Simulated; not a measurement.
# Si: what the fields show

Input

```
crystal:
  lattice:
    - [0.0, 0.0, 3.8608359371]
    - [3.3455832253, -3.3455832253, -1.9304179686]
    - [6.6911664507, 6.6911664507, 0.0]
  atoms:
    - { symbol: Si, position: [-0.0465920892, 0.0, 0.1786105076] }
    - { symbol: Si, position: [0.465469761, 0.0, 0.6786105076] }
    - { symbol: Si, position: [0.465469761, 0.0, 0.3213894924] }
    - { symbol: Si, position: [-0.0465920892, 0.0, 0.8213894924] }
    - { symbol: Si, position: [0.7957473771, 0.6427789847, 0.0] }
    - { symbol: Si, position: [0.4281539358, 0.6427789847, 0.5] }
    - { symbol: Si, position: [0.1529683924, 0.3572210153, 0.0] }
    - { symbol: Si, position: [0.7853749511, 0.3572210153, 0.5] }
basis:
  ecutwfc: 420
kpoints:
  mp_grid: { grid: [10, 10, 4] }
hamiltonian:
  xc: pbe
  pseudopotentials: { kind: paw, paw: { folder: soft_1 } }
scf:
  occupations: { method: gaussian, width: 0.05 }
output:
  forces: true
  stress: true
  eigenvalues: true
  write_density: true
  write_potential: true
  elf: true
  volumetric_format: npy
```

Run with:

```sh
dft run input.yaml --threads 2 --pin off --max-ram 4096MiB --backend cpu --events-out ev --progress --plain --runs-dir out
```

Below, planes, directions and counts refer to the conventional cell (a = 9.46 Å, b = 9.46 Å, c = 3.86 Å, α = 90.00°, β = 90.00°, γ = 90.00°).

Space group Amm2; a point of a scan over the structure, not its minimum; a cell that goes back to a database of computed crystals (as listed there, or changed since), not necessarily the ambient phase; not relaxed (largest force 1.0 eV/Å); PAW files of the earlier set (soft_1).

Level of theory: DFT PBE, scalar-relativistic, plane waves, PAW.

In a PAW calculation such maps are meaningful between the atoms, not at the nuclei.

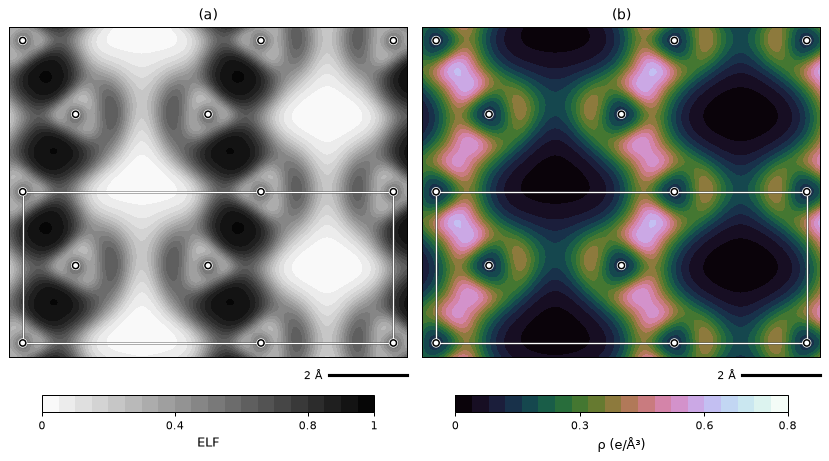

Figure 1. (a) ELF; (b) valence electron density on the (010) plane of the conventional cell. Circles mark the nuclei in the plane (Si).

Q: What do the fields say about this system?

A:
- Atoms in the plane: Si.
- Si–Si (2.32 Å): ρ is about 0.6 e/Å³ halfway; the ELF peaks at about 0.95 between the atoms.
- Si–Si (2.39 Å): ρ is about 0.53 e/Å³ halfway; the ELF peaks at about 0.95 between the atoms.
- Between the atoms the lowest density in this plane is 0.02 e/Å³.

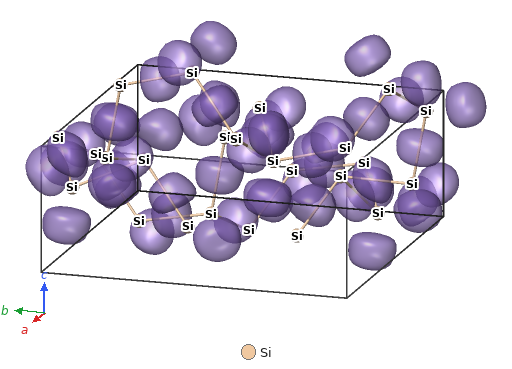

Figure 2. Isosurface of the ELF at 0.8 (purple), seen at an oblique angle. Only the valence region is drawn (cores and ρ < 0.01 e/Å³ removed). Sticks mark near contacts.

Q: Where are the electrons localised?

A: The ELF exceeds this value in 32 regions between bonded Si–Si atoms, counted in one cell of 16 atoms. Any copies at cell faces, edges or corners count once.

Q: Does the calculation make it a metal, or give it a gap?

A: It is gapless in this calculation (a metal or semimetal).

Cost: the PBE single point behind this (8 atoms in its input) needed 43 s on 2 threads of Arm Neoverse N1, with a peak memory of 0.56 GiB. The host was shared with other jobs. The program was a development build.
